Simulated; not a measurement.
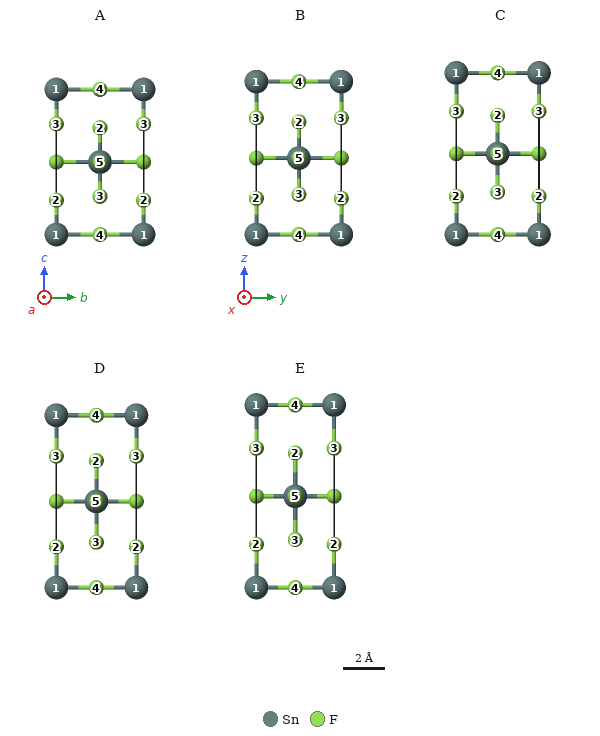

A scan of crystalline SnF$_{4}$ (I4/mmm) along one coordinate. x, y and z are the Cartesian axes of the input. Style: ball-and-stick. Shown: the conventional cell (2 times the calculation's cell), along the a axis. Lengths and directions refer to the drawn axes.

Method: DFT PBEsol, scalar-relativistic, plane waves, PAW. (plane-wave cutoff 420 eV; k-point mesh 10 × 10 × 10; occupations gaussian; smearing width 0.05 eV; no spin polarisation). Energies (free energies at the smearing named) are counted from the cell as listed in its source, which wasn't relaxed.

Which coordinate changes from frame to frame?

Answer. The ratio of the cell's length along z to its lengths across, counted as 1 for the reference, is changed at fixed volume (a c/a path), with the atoms kept at their fractional coordinates. In the frames the relative ratio is 0.85 (A), 0.92 (B), 1.00 (C), 1.10 (D), 1.20 (E). Their energies are 319 meV/atom, 77 meV/atom, 0 meV/atom, 93 meV/atom, 325 meV/atom.

Time and hardware: 7 of the runs behind this (PBEsol single point; inputs of 5 atoms) took 4.3 to 5.1 s of wall time each (median 4.5 s), on one thread (processor not recorded). Launch command: `dft run input.yaml --threads 1 --pin off --max-ram 1228MiB --backend cpu --events-out ev --progress --plain --runs-dir out`. The program was a development build.
